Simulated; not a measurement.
## VF3: single-point calculation (part 2 of 2)

VF3 (R-3c, 8 atoms in the cell); DFT PBEsol+U, spin-orbit coupling, plane waves, PAW, Ueff = 7 eV on V atom 1 d; Ueff = 7 eV on V atom 2 d; cutoff 420 eV, 5×5×5 k-mesh, Gaussian smearing of 0.05 eV. The structure derives from an entry of the Crystallography Open Database. It belongs to a series of runs on one base structure; here: canted directions held.

Output, continued:
```
  k-point 0: bands = ["-61.3587", "-61.3552", "-59.4149", "-59.4107", "-35.6650", "-35.5893", "-35.5484", "-35.4525", "-34.9218", "-34.8684", "-34.0002", "-33.9377", "-33.2608", "-33.1846", "-32.8080", "-32.7365", "-18.8040", "-18.7717", "-18.0443", "-18.0432", "-18.0161", "-18.0158", "-17.9611", "-17.9450", "-17.9230", "-17.9199", "-17.8906", "-17.8749", "-2.7308", "-2.7262", "-2.3997", "-2.2316", "-1.6163", "-1.5979", "-1.3869", "-1.3843", "-0.9512", "-0.9386", "-0.8485", "-0.8393", "-0.8354", "-0.7893", "-0.7461", "-0.7281", "-0.6847", "-0.6686", "0.4743", "0.4901", "0.7609", "0.8131", "1.1198", "1.1206", "1.1506", "1.1536", "1.2163", "1.2283", "1.2538", "1.2572", "1.2669", "1.2753", "1.2830", "1.3152", "1.5389", "1.5458", "1.5639", "1.5696", "3.0423", "3.0851", "6.8935", "7.7455", "7.7733", "7.7865", "8.2481", "8.8931", "8.9008", "9.0685", "9.4478", "9.4760", "9.8126", "10.0551", "10.1195", "10.1327", "10.4342", "10.4519"]
  k-point 1: bands = ["-61.3584", "-61.3555", "-59.4144", "-59.4111", "-35.6627", "-35.5902", "-35.5480", "-35.4541", "-34.9179", "-34.8723", "-33.9948", "-33.9429", "-33.2565", "-33.1890", "-32.8020", "-32.7425", "-18.7238", "-18.6902", "-18.0455", "-18.0351", "-18.0137", "-18.0091", "-18.0060", "-17.9743", "-17.9591", "-17.9408", "-17.9276", "-17.8950", "-2.6124", "-2.5470", "-2.2490", "-2.0977", "-1.6216", "-1.5349", "-1.3117", "-1.3015", "-1.1328", "-1.0195", "-0.9819", "-0.9069", "-0.8511", "-0.8456", "-0.6383", "-0.6105", "-0.5504", "-0.5270", "-0.0960", "0.0686", "0.7455", "0.8842", "0.9022", "0.9332", "1.0327", "1.1471", "1.1577", "1.1872", "1.2032", "1.2160", "1.3354", "1.3815", "1.4582", "1.4951", "1.5166", "1.5479", "1.5773", "1.5992", "2.9510", "2.9986", "7.0002", "7.6845", "7.9765", "8.0064", "8.3307", "8.9859", "9.1058", "9.1229", "9.5372", "9.5676", "9.8855", "9.9212", "10.3144", "10.3467", "10.3723", "10.5902"]
  k-point 2: bands = ["-61.3575", "-61.3564", "-59.4133", "-59.4120", "-35.6588", "-35.5921", "-35.5469", "-35.4569", "-34.9096", "-34.8807", "-33.9824", "-33.9548", "-33.2480", "-33.1977", "-32.7883", "-32.7563", "-18.5113", "-18.4744", "-18.2438", "-18.2036", "-18.0147", "-18.0100", "-17.9853", "-17.9780", "-17.9767", "-17.9664", "-17.9463", "-17.9269", "-2.3246", "-2.1184", "-1.8092", "-1.7907", "-1.7374", "-1.4655", "-1.3330", "-1.3109", "-1.1522", "-1.1313", "-1.1062", "-1.0410", "-0.9415", "-0.9414", "-0.8694", "-0.7384", "-0.2788", "-0.2350", "-0.1613", "-0.1202", "0.2704", "0.3273", "0.4304", "0.4400", "1.1220", "1.1383", "1.2061", "1.2175", "1.2585", "1.2932", "1.3192", "1.3628", "1.3853", "1.4243", "1.4368", "1.4642", "2.0818", "2.1778", "2.6469", "2.7228", "7.2431", "7.4984", "8.5100", "8.5395", "8.5959", "8.7857", "9.1935", "9.2642", "9.6829", "9.7246", "9.8322", "9.8990", "10.0339", "10.0982", "10.4980", "10.5578"]
  k-point 62: bands = ["-61.3569", "-61.3565", "-59.4126", "-59.4120", "-35.6592", "-35.5928", "-35.5465", "-35.4570", "-34.9076", "-34.8822", "-33.9799", "-33.9584", "-33.2464", "-33.1996", "-32.7844", "-32.7594", "-18.4075", "-18.3704", "-18.3430", "-18.3088", "-18.0127", "-17.9988", "-17.9920", "-17.9826", "-17.9760", "-17.9613", "-17.9508", "-17.9426", "-2.3318", "-2.1399", "-1.8943", "-1.8107", "-1.7389", "-1.6234", "-1.4267", "-1.3467", "-1.2308", "-1.0178", "-0.9816", "-0.9584", "-0.8516", "-0.7348", "-0.6746", "-0.6074", "-0.3318", "-0.2250", "0.0380", "0.1219", "0.2379", "0.3159", "0.4314", "0.5774", "0.9087", "0.9507", "1.0793", "1.0984", "1.1051", "1.1817", "1.2379", "1.2541", "1.2718", "1.3053", "1.4061", "1.4479", "2.2449", "2.4543", "2.5304", "2.6653", "7.3670", "7.4030", "8.3838", "8.5419", "8.6422", "8.6737", "9.1844", "9.2845", "9.6273", "9.7666", "9.8565", "9.8623", "9.9890", "10.1002", "10.5040", "10.6176"]
Occupation matrices written to [file]
--- Löwdin populations: 8 sites ---
  site symbol       q [e]
     0      V     11.2559
     1      V     11.2559
     2      F      7.5438
     3      F      7.5438
     4      F      7.5438
     5      F      7.5438
     6      F      7.5438
     7      F      7.5438
  spilling = 0.003312 (of n_electrons = 68.000000)
--- Occupation matrices: 2 shells (run DFT+U table (all-electron-ortho-atomic); ε = 1.01e-2) ---
  V0 d_3D: site group C3i (-3)
  V0 d_3D spinor Tr n = 2.9253  λ = 0.053 0.053 0.066 0.087 0.156 0.156 0.184 0.185 0.992 0.992  [2× x2-y2 0.34 (T2g 1.00) E1/2g(0.50) | z2 1.00 (T2g 1.00) E1/2g(1.00) | z2 1.00 (T2g 1.00) E1/2g(1.00) | 2× yz 0.34 (Eg 1.00) A3/2g(0.50) | 2× xz 0.28 (Eg 0.99) E1/2g(0.50) | 2× x2-y2 0.28 (T2g 0.99) E1/2g(0.50)]
  specified occupation → V0 d_3D spinor: matrix, ‖Δ‖_F = 0.3237, Tr Δ = -0.8253, displaced = 0.4201, d_λ = 0.3180; orbital distance = 0.0650
  V1 d_3D: site group C3i (-3)
  V1 d_3D spinor Tr n = 2.9253  λ = 0.053 0.053 0.066 0.087 0.156 0.156 0.184 0.185 0.992 0.992  [2× x2-y2 0.34 (T2g 1.00) E1/2g(0.50) | z2 1.00 (T2g 1.00) E1/2g(1.00) | z2 1.00 (T2g 1.00) E1/2g(1.00) | 2× yz 0.34 (Eg 1.00) E1/2g(0.50) | 2× xz 0.28 (Eg 0.99) A3/2g(0.50) | 2× x2-y2 0.28 (T2g 0.99) A3/2g(0.50)]
  specified occupation → V1 d_3D spinor: matrix, ‖Δ‖_F = 0.3256, Tr Δ = -0.8253, displaced = 0.4220, d_λ = 0.3180; orbital distance = 0.0755
  Tr n, λ and their labels are of the run-group-symmetrised matrices; stabiliser: 2 of 24 elements of G0×{1,Θ} (closed), max defect 5.9e-16 at τ = 2.1e-3
```

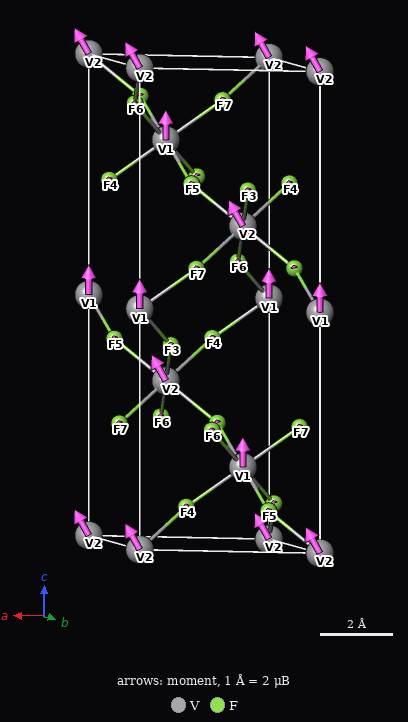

**Figure 1.** Magnetic moments of the sites as pink arrows (ball-and-stick view of the cell 3 times as large as that of the calculation, set on its symmetry axes, seen at an oblique angle; atoms are numbered from 1 in the order of the input); small moments hardly show. Site moments: V1, V2 (1.72 μB); all 6 F atoms (0.20 μB). They are counted near the atoms and needn't add up to the moment of the cell.

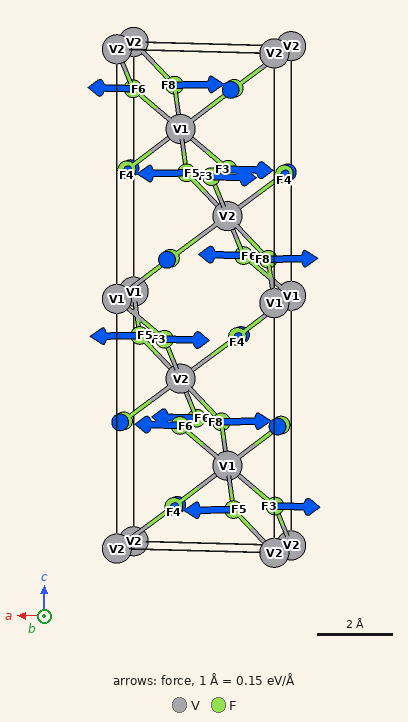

**Figure 2.** Forces on the atoms as blue arrows (ball-and-stick view of the cell 3 times as large as that of the calculation, set on its symmetry axes, seen at an oblique angle; atoms are numbered from 1 in the order of the input). The largest act on all 6 F atoms (0.23 eV/Å). The geometry is not a stationary point of this energy.

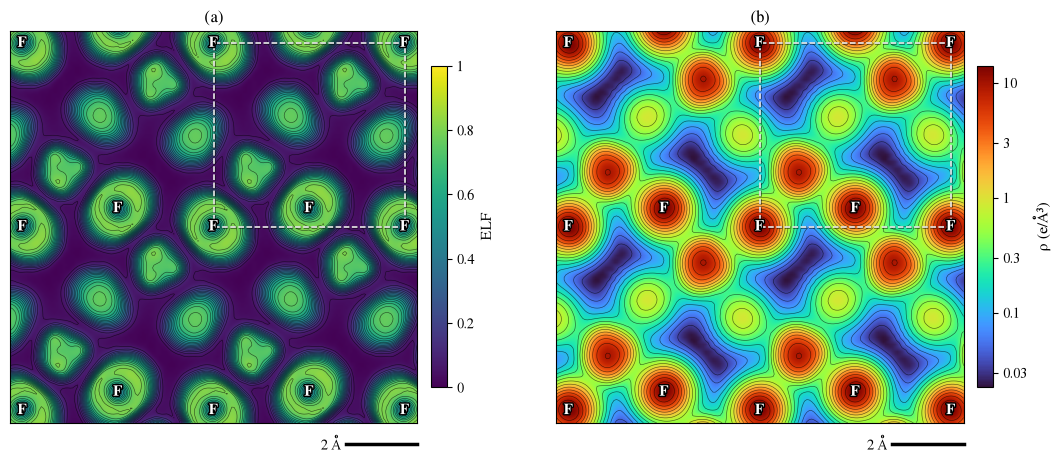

**Figure 3.** (a) ELF; (b) valence electron density on the (101) plane of the calculation cell. The section cuts through F sites. Away from the nuclei the density in this plane falls to 0.02 e/Å³ at its lowest. The fields are those of the smooth PAW valence density.

The run was set up as follows.

The input:
```yaml
crystal:
  lattice:
    - [2.58400001, 1.4918731, 4.47932975]
    - [-2.58400001, 1.4918731, 4.47932975]
    - [0.0, -2.9837462, 4.47932975]
  atoms:
    - { symbol: V, position: [0.5, 0.5, 0.5], spin: 2.0, spin_axis: [0.0, 0.0, 1.0] }
    - { symbol: V, position: [0.0, 0.0, 0.0], spin: 2.0, spin_axis: [0.5, 0.0, 0.866025] }
    - { symbol: F, position: [0.1501, 0.3499, 0.75] }
    - { symbol: F, position: [0.75, 0.1501, 0.3499] }
    - { symbol: F, position: [0.3499, 0.75, 0.1501] }
    - { symbol: F, position: [0.8499, 0.6501, 0.25] }
    - { symbol: F, position: [0.25, 0.8499, 0.6501] }
    - { symbol: F, position: [0.6501, 0.25, 0.8499] }
basis:
  ecutwfc: 420
  ecutrho_ratio: 4
kpoints:
  mp_grid: { grid: [5, 5, 5] }
hamiltonian:
  xc: pbesol
  hubbard:
    sites:
      - { site: 0, l: d, u_eff: 7.0, starting_ns: [{ occupation_matrix: s0 }] }
      - { site: 1, l: d, u_eff: 7.0, starting_ns: [{ occupation_matrix: s1 }] }
    occupation_matrices:
      s0:
        spinor_matrix:
          - [[0.02, 0.0], [0.0, 0.0], [0.0, 0.0], [0.0, 0.0], [0.0, 0.0], [0.0, 0.0], [0.0, 0.0], [0.0, 0.0], [0.0, 0.0], [0.0, 0.0]]
          - [[0.0, 0.0], [0.43408, 0.0], [0.0, 0.0], [-0.37405, 0.0], [-0.28635, 0.0], [0.0, 0.0], [0.0, 0.0], [0.0, 0.0], [0.0, 0.0], [0.0, 0.0]]
          - [[0.0, 0.0], [0.0, 0.0], [0.43408, 0.0], [-0.28635, 0.0], [0.37405, 0.0], [0.0, 0.0], [0.0, 0.0], [0.0, 0.0], [0.0, 0.0], [0.0, 0.0]]
          - [[0.0, 0.0], [-0.37405, 0.0], [-0.28635, 0.0], [0.55592, 0.0], [0.0, 0.0], [0.0, 0.0], [0.0, 0.0], [0.0, 0.0], [0.0, 0.0], [0.0, 0.0]]
          - [[0.0, 0.0], [-0.28635, 0.0], [0.37405, 0.0], [0.0, 0.0], [0.55592, 0.0], [0.0, 0.0], [0.0, 0.0], [0.0, 0.0], [0.0, 0.0], [0.0, 0.0]]
          - [[0.0, 0.0], [0.0, 0.0], [0.0, 0.0], [0.0, 0.0], [0.0, 0.0], [0.02, 0.0], [0.0, 0.0], [0.0, 0.0], [0.0, 0.0], [0.0, 0.0]]
          - [[0.0, 0.0], [0.0, 0.0], [0.0, 0.0], [0.0, 0.0], [0.0, 0.0], [0.0, 0.0], [0.02, 0.0], [0.0, 0.0], [0.0, 0.0], [0.0, 0.0]]
          - [[0.0, 0.0], [0.0, 0.0], [0.0, 0.0], [0.0, 0.0], [0.0, 0.0], [0.0, 0.0], [0.0, 0.0], [0.02, 0.0], [0.0, 0.0], [0.0, 0.0]]
          - [[0.0, 0.0], [0.0, 0.0], [0.0, 0.0], [0.0, 0.0], [0.0, 0.0], [0.0, 0.0], [0.0, 0.0], [0.0, 0.0], [0.02, 0.0], [0.0, 0.0]]
          - [[0.0, 0.0], [0.0, 0.0], [0.0, 0.0], [0.0, 0.0], [0.0, 0.0], [0.0, 0.0], [0.0, 0.0], [0.0, 0.0], [0.0, 0.0], [0.02, 0.0]]
      s1:
        spinor_matrix:
          - [[0.02, 0.0], [0.0, 0.0], [0.0, 0.0], [0.0, 0.0], [0.0, 0.0], [0.0, 0.0], [0.0, 0.0], [0.0, 0.0], [0.0, 0.0], [0.0, 0.0]]
          - [[0.0, 0.0], [0.40634, 0.0], [0.0, 0.0], [0.349, 0.0], [-0.26717, 0.0], [0.0, 0.0], [0.10352, 0.0], [0.0, 0.0], [0.09351, 0.0], [-0.07159, 0.0]]
          - [[0.0, 0.0], [0.0, 0.0], [0.40634, 0.0], [-0.26717, 0.0], [-0.349, 0.0], [0.0, 0.0], [0.0, 0.0], [0.10352, 0.0], [-0.07159, 0.0], [-0.09351, 0.0]]
          - [[0.0, 0.0], [0.349, 0.0], [-0.26717, 0.0], [0.52002, 0.0], [0.0, 0.0], [0.0, 0.0], [0.09351, 0.0], [-0.07159, 0.0], [0.13398, 0.0], [0.0, 0.0]]
          - [[0.0, 0.0], [-0.26717, 0.0], [-0.349, 0.0], [0.0, 0.0], [0.52002, 0.0], [0.0, 0.0], [-0.07159, 0.0], [-0.09351, 0.0], [0.0, 0.0], [0.13398, 0.0]]
          - [[0.0, 0.0], [0.0, 0.0], [0.0, 0.0], [0.0, 0.0], [0.0, 0.0], [0.02, 0.0], [0.0, 0.0], [0.0, 0.0], [0.0, 0.0], [0.0, 0.0]]
          - [[0.0, 0.0], [0.10352, 0.0], [0.0, 0.0], [0.09351, 0.0], [-0.07159, 0.0], [0.0, 0.0], [0.04774, 0.0], [0.0, 0.0], [0.02506, 0.0], [-0.01918, 0.0]]
          - [[0.0, 0.0], [0.0, 0.0], [0.10352, 0.0], [-0.07159, 0.0], [-0.09351, 0.0], [0.0, 0.0], [0.0, 0.0], [0.04774, 0.0], [-0.01918, 0.0], [-0.02506, 0.0]]
          - [[0.0, 0.0], [0.09351, 0.0], [-0.07159, 0.0], [0.13398, 0.0], [0.0, 0.0], [0.0, 0.0], [0.02506, 0.0], [-0.01918, 0.0], [0.0559, 0.0], [0.0, 0.0]]
          - [[0.0, 0.0], [-0.07159, 0.0], [-0.09351, 0.0], [0.0, 0.0], [0.13398, 0.0], [0.0, 0.0], [-0.01918, 0.0], [-0.02506, 0.0], [0.0, 0.0], [0.0559, 0.0]]
    ns_hold: { iters: 8 }
scf:
  occupations: { method: gaussian, width: 0.05 }
  lower_state_search: "off"
  max_iter: 150
output:
  forces: true
  stress: true
  eigenvalues: true
  populations: true
  hubbard: { sites: [{ site: 0, l: d }, { site: 1, l: d }] }
  write_density: true
  write_potential: true
  elf: true
  volumetric_format: npy
magnetization:
  noncollinear: true
  spin_orbit: true
  spin_locking: { lock_directions: true }
```

Run as:
```bash
dft run input.yaml --threads 4 --pin off --max-ram 6144MiB --backend cpu --events-out ev --progress --plain --runs-dir out
```

Results in brief:

| quantity | value |
| --- | --- |
| outcome | converged |
| space group (tolerance 0.01 Å) | R-3c (167) |
| electrons treated | 68 |
| free energy | −10572.5138 eV |
| Fermi energy | 4.989 eV |
| gap on the k-point mesh | 3.81 eV |
| net moment of the cell | 3.85 μB |
| integrated absolute moment | 4.14 μB |
| pressure | 4.47 GPa |
| largest force (length of the vector) | 0.225 eV/Å |
| hardware | 4 threads of Intel Xeon (Granite Rapids), 64 GiB of memory available, shared host |
| wall time | 2.3 min (CPU time 8 min) |
| peak memory | 1.9 GiB |

Remarks:

Notes on the run: the SCF threshold is looser than advised for the printed stress.
